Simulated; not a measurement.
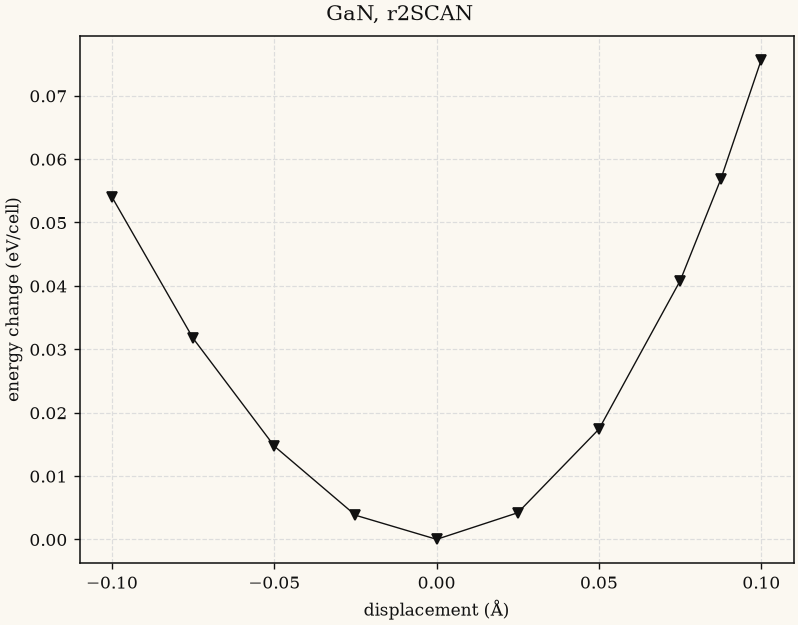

The plot gives the computed energy change against displacement for GaN, space group F-43m (No. 216).

Structure:
```
CELL_PARAMETERS angstrom
0.00000 2.24894 2.24894
2.24894 0.00000 2.24894
2.24894 2.24894 0.00000
ATOMIC_POSITIONS crystal
Ga 0.00000 0.00000 0.00000
N 0.75000 0.75000 0.75000
```

Calculation: all atoms of one element of a crystal moved along a line, all else fixed, by plane-wave density functional theory with PAW datasets, free energies less that of the undisturbed cell; scalar-relativistic. Level: r2SCAN, no spin polarisation.

```tsv
setting	value
wave cutoff	500 eV
k mesh	10×10×10
occupations	Gaussian
smearing width	0.05 eV
k shift	(0, 0, 0) (mesh steps)
start	relaxed
moved element	N
direction	(0.5774, -0.5774, -0.5774) (Cartesian unit vector)
```

Does the undistorted structure sit at the bottom of the curve?

Yes: the energy rises on both sides of the starting structure, which is therefore a minimum along this path.

What does the calculation give for the harmonic force constant k (E = k x²/2 near the start)?

12.8 eV/Å².

Cost: 10 of the runs behind this (r2SCAN single point; inputs of 2 atoms) took 5.3 to 12 s of wall time each (median 9 s), on one thread of Intel Xeon Platinum 8259CL (Skylake/Cascade Lake). The hosts were shared, and the program was a development build.
